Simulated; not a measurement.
## MoS$_{2}$: a changed input and its effect

System: MoS$_{2}$ (P1, 3 atoms in the cell).
Method of run 1: DFT PBE+D3(BJ), scalar-relativistic, plane waves, PAW, no spin polarisation.

The structure derives from an entry of the Crystallography Open Database. Text and figures count atoms from 1; the logs count them from 0 in places.

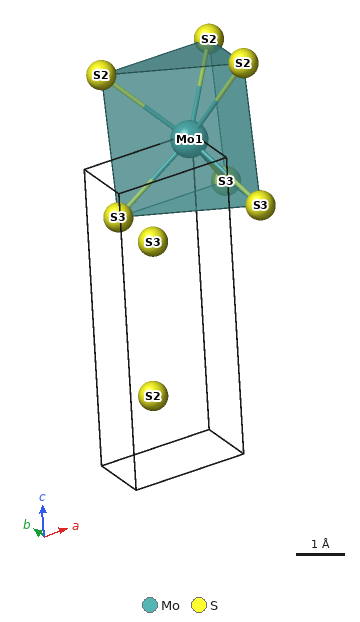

Fig. 1: The structure as given in the input (polyhedral view of the cell of the calculation, set on other vectors, seen slightly off an axis; polyhedra are completed across the faces of the cell; atoms are numbered from 1 in the order of the input).

## The input, run 1
```yaml
crystal:
  lattice:
    - [1.5765553979, 0.9102246834, 5.997373112]
    - [-1.5765553979, 0.9102246834, 5.997373112]
    - [0.0, -1.8204493668, 5.997373112]
  atoms:
    - { symbol: Mo, position: [-0.0688466837, 0.032830165, 0.0214031819] }
    - { symbol: S, position: [0.7957945888, 0.718406303, 0.7488290973] }
    - { symbol: S, position: [0.6063520948, 0.5820635319, 0.5630677207] }
basis:
  ecutwfc: 420
kpoints:
  mp_grid: { grid: [9, 9, 9] }
hamiltonian:
  xc: pbe
  dispersion: d3bj
scf:
  occupations: { method: gaussian, width: 0.05 }
output:
  forces: true
  stress: true
  eigenvalues: true
```

Launched with:
```bash
dft run input.yaml --threads 1 --pin off --max-ram 2560MiB --backend cpu --events-out ev --progress --plain --runs-dir out
```

Hardware: 1 thread of Intel Xeon (Granite Rapids), 96 GiB of memory available, shared host.

## Output, shortened to warnings, some set-up lines, iterations and results (run 1)
```
Basis set: ecut = 420 eV, 999 PW (Γ), FFT grids on a1−a3, a2−a3, a3, exchange–correlation on 48×48×90 points (8 copies of the dense FFT grid, shifted against one another)
Symmetry: 1 space group operations
k-points: 365 of 729 (time reversal used)
Initial density: superposition of atomic densities (neutral atoms: chi_scale 0, normalization atom), corrected by the library's trained network
[...]
SCF iter   1: F=—  HF=-6763.049139 eV  |F-HF|=—  |Δ(HF+E_count)|=         —  Δρ=6.59e-3  dr2=7.33e-3  ethr=1.77e-3  ⟨swp⟩=5.9  Hψ=34505  notcnv=0
SCF iter   2: F=—  HF=-6763.050828 eV  |F-HF|=—  |Δ(HF+E_count)|=   1.69e-3  Δρ=3.28e-3  dr2=1.55e-3  ethr=2.82e-5  ⟨swp⟩=2.3  Hψ=12634  notcnv=0
SCF iter   3: F=—  HF=-6763.052449 eV  |F-HF|=—  |Δ(HF+E_count)|=   1.62e-3  Δρ=6.38e-4  dr2=2.32e-4  ethr=5.96e-6  ⟨swp⟩=2.0  Hψ=8758  notcnv=0
SCF iter   4: F=—  HF=-6763.052447 eV  |F-HF|=—  |Δ(HF+E_count)|=   1.59e-6  Δρ=1.18e-4  dr2=5.21e-6  ethr=8.92e-7  ⟨swp⟩=2.0  Hψ=8759  notcnv=0
SCF iter   5: F=—  HF=-6763.052464 eV  |F-HF|=—  |Δ(HF+E_count)|=   1.65e-5  Δρ=3.89e-5  dr2=1.43e-6  ethr=2.01e-8  ⟨swp⟩=2.2  Hψ=9946  notcnv=0
SCF iter   6: F=-6763.052464 eV  HF=-6763.052464 eV  |F-HF|=1.21e-9  |Δ(HF+E_count)|=   7.88e-8  Δρ=1.05e-5  dr2=5.51e-8  ethr=3.85e-10  ⟨swp⟩=4.6  Hψ=29721  notcnv=0
SCF 1 converged in 6 iterations: F = -6763.052464 eV  dr2 = 5.51e-8
SCF converged after 6 iterations
Free energy (F): -6763.052464 eV
Harris-Foulkes:  -6763.052464 eV  (|F-HF|=1.21e-9)
Internal energy: -6763.052464 eV  (E = F + TS)
E sigma→0 (E₀):  -6763.052464 eV
Fermi energy:    11.966738 eV
--- Per-component energies (eV) ---
  E_band       = -142.305521
  E_kinetic    = 661.252618
  E_local      = -1907.116953  (includes V_loc(G=0)·N_el)
  E_nonlocal   = 200.179230
  E_hartree    = 732.182029
  E_xc         = -379.955591
  E_vxc        = -406.947405  (∫ρ·V_xc dr)
  E_paw        = -4402.080792  (= ΣΔE_a)
  E_vpaw       = -154.036112  (= ΣTr[D̂ρ^β])
  E_aug_tail   = 0.000050  (compensation charges beyond the density's cutoff)
  E_ewald      = -1666.192171
  E_disp       = -1.320884  (pairwise vdW)
  E_smearing   = -0.000000  (= −TS)
  E_closure    = -0.000000  (closes the sum)
  Σ components = -6763.052464   (vs F -6763.052464, Δ=0.00e0)
--- Forces (eV/Å), atoms counted from 1 ---
  atom   1  Mo     4.46753935     2.22814657     4.06219258
  atom   2  S     -2.07949941    -0.49641147    -0.37904715
  atom   3  S     -2.38804522    -1.73173858    -3.68312184
  max |Σ_I F_I| component: 2.36e-5 eV/Å
--- Stress (GPa, compression-positive) ---
        2.971857      -6.478032      -0.300723
       -6.478032      10.901017       4.749054
       -0.300721       4.749055      13.152110
  P = ⅓ Tr σ = 9.0083 GPa (90.083 kbar)
```

The input of run 2 differs as follows (lines with − go, lines with + come):
```diff
-    - { symbol: Mo, position: [-0.0688466837, 0.032830165, 0.0214031819] }
-    - { symbol: S, position: [0.7957945888, 0.718406303, 0.7488290973] }
-    - { symbol: S, position: [0.6063520948, 0.5820635319, 0.5630677207] }
+    - { symbol: Mo, position: [1.86235e-05, 1.92331e-05, 1.29277e-05] }
+    - { symbol: S, position: [0.7535431649, 0.7535411576, 0.7535469477] }
+    - { symbol: S, position: [0.5797382115, 0.5797396092, 0.5797401245] }
+  initial_density: { chi_scale: 0.0 }
+  convergence: { dr2_threshold: 1.0e-05 }
```

What does this change do to the results?

With the same functional and potentials, run 2 lies 332.6 meV per atom lower. The gap on the mesh goes from 0.42 to 0.89 eV. The pressure goes from 9.01 to −0.01 GPa. The largest force goes from 6.436 to 0.001 eV/Å. The number of SCF iterations is the same. The irreducible k-points go from 365 to 85. On the same kind of shared host run 2 took about 0.27 times as long.

## Output, shortened to warnings, some set-up lines, iterations and results (run 2)
```
Warning: the atoms were moved onto the symmetric positions of the space group found under crystal.symmetry.tolerance 1.0e-5 (fractional; no operation is sought that the atoms, as they stand in a round, miss by more than twice it, and no atom is moved by as much as it), and the run uses the moved positions. Before a round's move an operation carried an atom to 1.99e-5 Å from where it should land, …
Warning: scf.convergence.dr2_threshold = 1e-5 eV is looser than this run's default, which is 1e-7 eV or tighter. The error in the forces grows as the threshold's square root, so leave the key out unless less accurate forces are enough
Warning: output.stress: scf.convergence.dr2_threshold = 1e-5 eV is looser than the 3e-10 eV advised for a printed stress (1e-10 eV for each atom of the cell: 3). What an SCF threshold leaves in a stress goes as its square root, and in the free energy as the threshold itself, and one threshold admits the most on a small cell: of the crystals measured, under no hybrid functional and no lock of the …
Basis set: ecut = 420 eV, 999 PW (Γ), FFT grids on a1−a3, a2−a3, a3, exchange–correlation on 48×48×90 points (8 copies of the dense FFT grid, shifted against one another)
Symmetry: 6 space group operations
k-points: 85 of 729 (time reversal used)
Initial density: superposition of atomic densities (chi_scale 0, normalization cell)
[...]
SCF iter   1: F=—  HF=-6765.450918 eV  |F-HF|=—  |Δ(HF+E_count)|=         —  Δρ=8.94e-2  dr2=6.26e0  ethr=3.10e-3  ⟨swp⟩=6.0  Hψ=8192  notcnv=0
SCF iter   2: F=—  HF=-6764.221107 eV  |F-HF|=—  |Δ(HF+E_count)|=    1.23e0  Δρ=3.58e-2  dr2=1.23e0  ethr=3.10e-3  ⟨swp⟩=2.4  Hψ=3527  notcnv=0
SCF iter   3: F=—  HF=-6764.075516 eV  |F-HF|=—  |Δ(HF+E_count)|=   1.46e-1  Δρ=9.85e-3  dr2=1.00e-1  ethr=3.10e-3  ⟨swp⟩=2.2  Hψ=2246  notcnv=0
SCF iter   4: F=—  HF=-6764.049942 eV  |F-HF|=—  |Δ(HF+E_count)|=   2.56e-2  Δρ=3.90e-3  dr2=3.17e-3  ethr=3.86e-4  ⟨swp⟩=2.1  Hψ=2877  notcnv=0
SCF iter   5: F=—  HF=-6764.050405 eV  |F-HF|=—  |Δ(HF+E_count)|=   4.64e-4  Δρ=6.85e-4  dr2=4.21e-4  ethr=1.22e-5  ⟨swp⟩=2.9  Hψ=2580  notcnv=0
SCF iter   6: F=-6764.050371 eV  HF=-6764.050375 eV  |F-HF|=4.32e-6  |Δ(HF+E_count)|=   3.01e-5  Δρ=1.15e-4  dr2=7.04e-6  ethr=3.85e-8  ⟨swp⟩=5.6  Hψ=7760  notcnv=0
SCF 1 converged in 6 iterations: F = -6764.050371 eV  dr2 = 7.04e-6
SCF converged after 6 iterations
Free energy (F): -6764.050371 eV
Harris-Foulkes:  -6764.050375 eV  (|F-HF|=4.32e-6)
Internal energy: -6764.050371 eV  (E = F + TS)
E sigma→0 (E₀):  -6764.050371 eV
Fermi energy:    12.060353 eV
--- Per-component energies (eV) ---
  E_band       = -140.991425
  E_kinetic    = 657.259337
  E_local      = -1851.736229  (includes V_loc(G=0)·N_el)
  E_nonlocal   = 199.317237
  E_hartree    = 706.732339
  E_xc         = -379.039785
  E_vxc        = -405.748918  (∫ρ·V_xc dr)
  E_paw        = -4401.606822  (= ΣΔE_a)
  E_vpaw       = -153.435339  (= ΣTr[D̂ρ^β])
  E_aug_tail   = 0.000040  (compensation charges beyond the density's cutoff)
  E_ewald      = -1693.655701
  E_disp       = -1.320787  (pairwise vdW)
  E_smearing   = -0.000000  (= −TS)
  E_closure    = -0.000000  (closes the sum)
  Σ components = -6764.050371   (vs F -6764.050371, Δ=0.00e0)
--- Forces (eV/Å), atoms counted from 1 ---
  atom   1  Mo     0.00000000    -0.00000000     0.00032062
  atom   2  S     -0.00000000    -0.00000000    -0.00051103
  atom   3  S     -0.00000000     0.00000000     0.00028004
  max |Σ_I F_I| component: 8.96e-5 eV/Å
--- Stress (GPa, compression-positive) ---
       -0.006664       0.000000      -0.000000
        0.000000      -0.006664       0.000000
        0.000000       0.000000      -0.005298
  P = ⅓ Tr σ = -0.0062 GPa (-0.062 kbar)
```

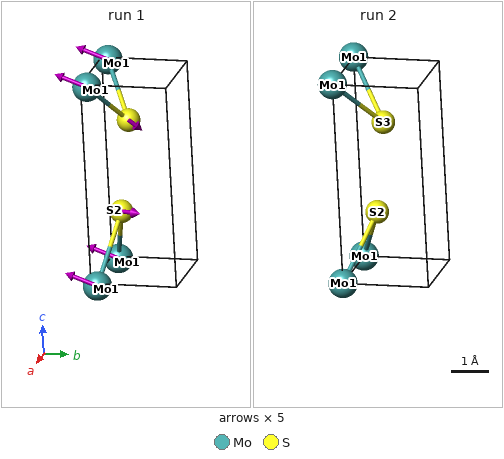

Fig. 2: The two input geometries at one scale (ball-and-stick view of the reduced cell, seen slightly off an axis). The pink arrows on the first give the shifts of the atoms relative to the cell, with their mean removed, magnified 5 times. The largest move is that of Mo1, 0.20 Å. Largest moves by element: Mo 0.20 Å, S 0.12 Å. (The mean shift of all atoms is removed.) The cell stays as it was. Among the contacts that change: Mo1–S2 2.687 → 2.399 Å, Mo1–S3 2.207 → 2.400 Å.

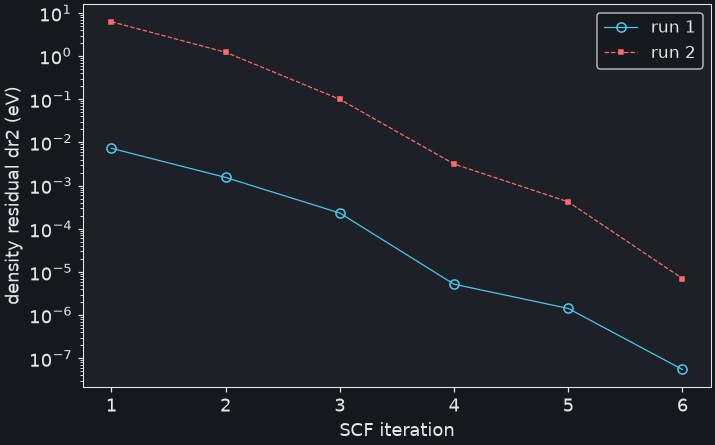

Fig. 3: Convergence of the two runs: density residual dr2 against the SCF iteration. Run 1 takes 6 iterations in all, and run 2 takes 6.

## The two runs side by side

| quantity | run 1 | run 2 |
| --- | --- | --- |
| outcome | converged | converged |
| free energy per atom (eV) | −2254.3508 | −2254.6835 |
| gap on the mesh (eV) | 0.42 | 0.89 |
| pressure (GPa) | 9.01 | −0.01 |
| largest force (eV/Å) | 6.436 | 0.001 |
| SCF iterations | 6 | 6 |
| irreducible k-points | 365 | 85 |
| plane waves at Γ | 999 | 999 |
| wall time (shared host) | 14 s | 3.7 s |

For run 2: These settings are looser than, or depart from, a standard set-up, so the numbers are not reference values for this system. Warnings: the SCF threshold is loose for the printed forces; the SCF threshold is looser than advised for the printed stress; the structure was made exactly symmetric.
